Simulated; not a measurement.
Structure data:

```yaml
crystal:
  lattice:
    - [5.43430, 0.00000, 0.00000]
    - [-2.71715, 4.70624, 0.00000]
    - [0.00000, 0.00000, 6.55485]
  atoms:
    - { symbol: In, position: [0.00000, 0.00000, 0.00000] }
    - { symbol: In, position: [0.00000, 0.00000, 0.50000] }
    - { symbol: In, position: [0.33333, 0.66667, 0.75000] }
    - { symbol: In, position: [0.66667, 0.33333, 0.25000] }
    - { symbol: Bi, position: [0.33333, 0.66667, 0.25000] }
    - { symbol: Bi, position: [0.66667, 0.33333, 0.75000] }
```

Question: What would a drawing of this structure show?

Answer: Formula: In₂Bi. The structure has P6_3/mmc (No. 194) symmetry and a primitive hexagonal lattice. It belongs to the family called Ni₂In type. Cell content 4 In, 2 Bi; Z = 2. The coordination shell of Bi holds eleven In at 3.14 to 3.54 Å. In takes two kinds of site: 2a with eight In and six Bi (3.28 to 3.54 Å to In, 3.54 Å to Bi); 2d with six In and five Bi (3.54 Å to In, 3.14 to 3.28 Å to Bi). The bonds build a three-dimensional framework.

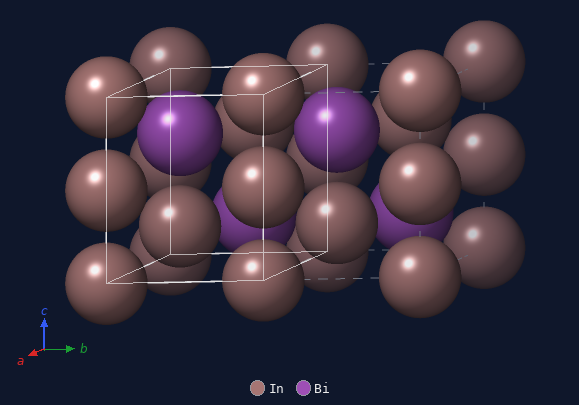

The crystal in a space-filling representation, seen slightly off an axis. 1×2×1 cells are drawn; the solid outline is the conventional unit cell.

The model was built from a structure as deposited in the Crystallography Open Database. The structure drawn was relaxed with the program, DFT PBEsol, scalar-relativistic, plane waves, PAW.

A run of the PBEsol cell relaxation behind this (6 atoms in its input) needed 83 s of wall time on one thread of Arm Neoverse V1, with a peak memory of 0.53 GiB. Launch command: `dft run input.yaml --threads 1 --pin off --max-ram 2560MiB --backend cpu --events-out ev --progress --plain --runs-dir out`. The host was shared, and the program was a development build.
